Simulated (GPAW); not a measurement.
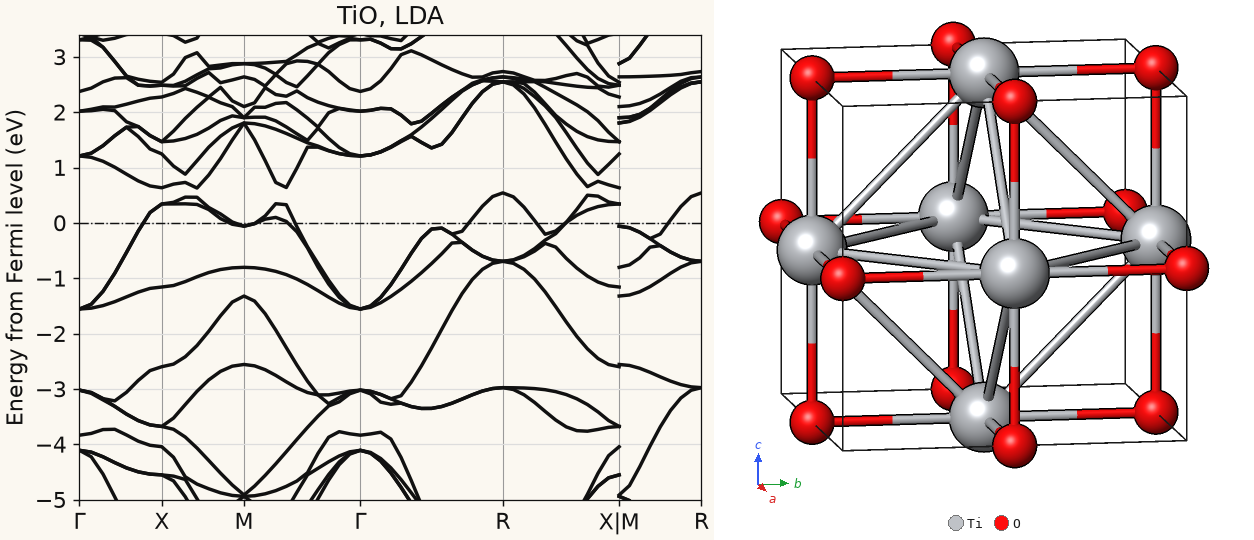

Band structure, beside the structure. Energies are counted from the Fermi level.

Structure: TiO, space group Pm-3m (No. 221), 6 atoms in the cell; cubic a = 4.087 Å.

Level of theory: LDA, the program's PAW data sets (release 1.2.1) made for this functional, no spin polarisation, no spin-orbit coupling, 5×5×5 k mesh, 800 eV cutoff, Fermi-Dirac smearing of 0.05 eV; code GPAW.

Question: Metal, semiconductor or insulator?

Answer: A metal: 2 bands cross the Fermi level along this path.

Question: Which levels at Γ lie nearest to the Fermi level?

Answer: At Γ the nearest levels lie 1.55 eV below and 1.21 eV above the Fermi level.

Semilocal functionals often make such compounds metallic where correlation or magnetic order opens a gap, which also shifts bond lengths. The k mesh is thin for a metal, so its Fermi level is uncertain. The cell is at −13 GPa in this functional. The cell comes from a database of computed structures, and whether it is the stable form of this composition wasn't checked. Bands are joined in order of energy, so crossings between the computed points show as kinks or gaps.

Run time: the LDA band structure behind this (6 atoms in its input) took 2.9 min of wall time on one thread of Arm Neoverse V1. The host was shared with other jobs.
